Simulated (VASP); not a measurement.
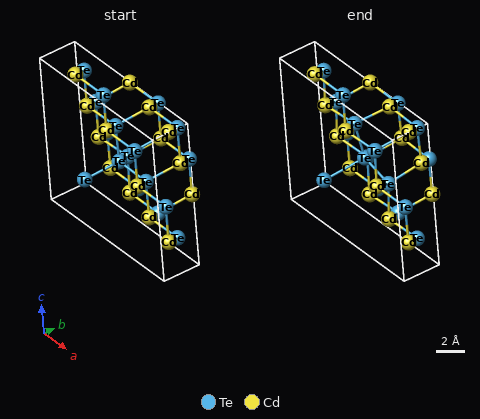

The structure of a defect cell of composition Cd15Te17 before (left) and after (right) a relaxation, at one scale.

The picture is a ball-and-stick view of the cell of the calculation (origin shifted), seen slightly off an axis.

The run lets the atoms move in a fixed cell.

These are results of Kohn-Sham DFT of a periodic cell, PBE, VASP PAW PBE potentials, recommended in VASP, not measurements.

Input
```
SYSTEM = Cd15Te17
PREC = Normal ; ENCUT = 450
EDIFF = 1E-6 ; ISMEAR = 0
SIGMA = 0.01 ; LREAL = Auto
LASPH = .True. ; NELM = 150
ALGO = Normal ; ISIF = 2
LWAVE = .False. ; LCHARG = .False.
ISPIN = 2 ; MAGMOM = 0.2 0.2 0 0 0 0.2 0 0.2 0 0 0 0 0 0 0 0 0.2 0 0 0 0 0 0 0 0 0 0 0 0 0 0 0
LORBIT = 11 ; GGA = PE
IBRION = 2 ; NSW = 70
EDIFFG = -0.025 ; AMIX = 0.2
BMIX = 1E-4 ; AMIX_MAG = 0.8
BMIX_MAG = 1E-4 ; ICORELEVEL = 1
NELECT = 281.0 ; ISYM = 0
LUSENCCL = .False.
```

Command:
```bash
cat potpaw_PBE.64/Te/POTCAR potpaw_PBE.64/Cd/POTCAR > POTCAR
mpirun -np 1 vasp_std > vasp.out
```

### What changed between the two?

A Te atom moves most: 0.49 Å roughly along [1 1 1]. By element the largest moves are Te 0.49 Å, Cd 0.13 Å. The cell doesn't change. Among the contacts that change: Te–Te 2.878 → 3.429 Å, Te–Te 2.736 → 2.959 Å, Cd–Te 2.776 → 2.890 Å, Cd–Te 2.933 → 2.846 Å. Among the angles between lasting bonds that change: Te–Te–Cd 109.5° → 94.4°, Te–Te–Cd 109.9° → 95.0°, Te–Te–Cd 107.6° → 94.5°. After 49 geometry steps the energy has fallen by 0.897 eV per cell of the calculation. The largest force component goes from 0.91 to 0.017 eV/Å.

The PBE relaxation behind this (32 atoms in its input) took 2.5 h (wall time) on one NVIDIA H100 GPU, with one MPI rank of AMD EPYC 7R13 (Zen 3). The host and GPU were shared with other jobs, which can slow a run.
